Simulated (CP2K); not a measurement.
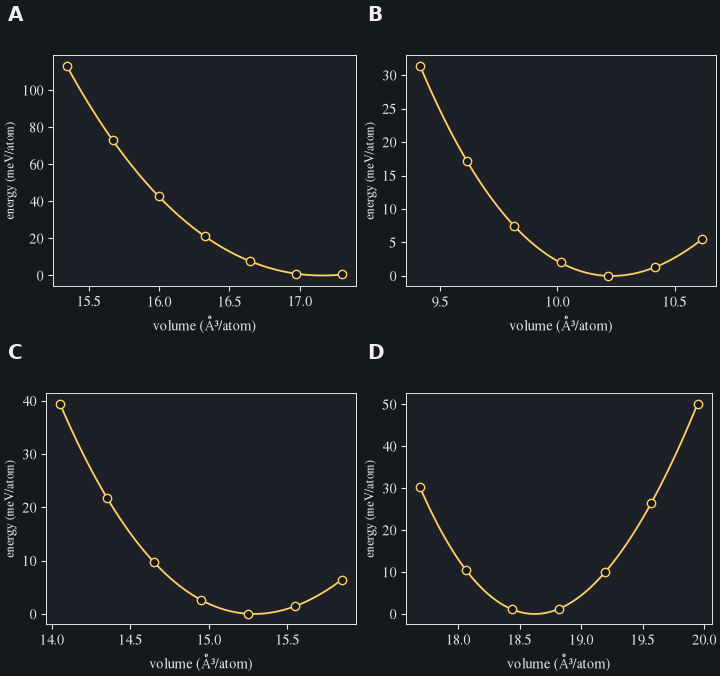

Each panel shows the energy against volume for one of these solids: InRh, Pm-3m (No. 221); MgO, P-6m2 (No. 187); Si, I4_1/amd (No. 141); Ta, P6_3/mmc (No. 194).

Computed with CP2K 2026.2: DFT in Gaussian orbitals with a plane-wave density, no spin polarisation; energies at scaled volumes of the given cell, shape and fractions fixed, counted from the fit's minimum, third-order Birch-Murnaghan fit. Level: PBE.

Which panel belongs to which solid?

A is InRh (energy from 1 meV/atom to 113 meV/atom, V0 17.16 Å³/atom, B0 150 GPa); B is MgO (energy from 0.00 meV/atom to 31.39 meV/atom, V0 10.23 Å³/atom, B0 130 GPa); C is Si (energy from 0.03 meV/atom to 39.44 meV/atom, V0 15.29 Å³/atom, B0 108 GPa); D is Ta (energy from 1.06 meV/atom to 50.14 meV/atom, V0 18.62 Å³/atom, B0 191 GPa).

For MgO, limits of the calculation: the atomic fractions, and in a volume scan the shape, are frozen while scaling, which makes layered, chain and framework solids too stiff.

For Si, limits of the calculation: the atomic fractions, and in a volume scan the shape, are frozen while scaling, which makes layered, chain and framework solids too stiff.

For Ta, limits of the calculation: the atomic fractions, and in a volume scan the shape, are frozen while scaling, which makes layered, chain and framework solids too stiff.

Timing: 4 timed runs behind this (PBE equation of state; inputs of 2 atoms) took 3.7 to 11 min of wall time each, on one thread of various Arm Neoverse and Intel Xeon processors. The hosts were shared, so the times are rough.
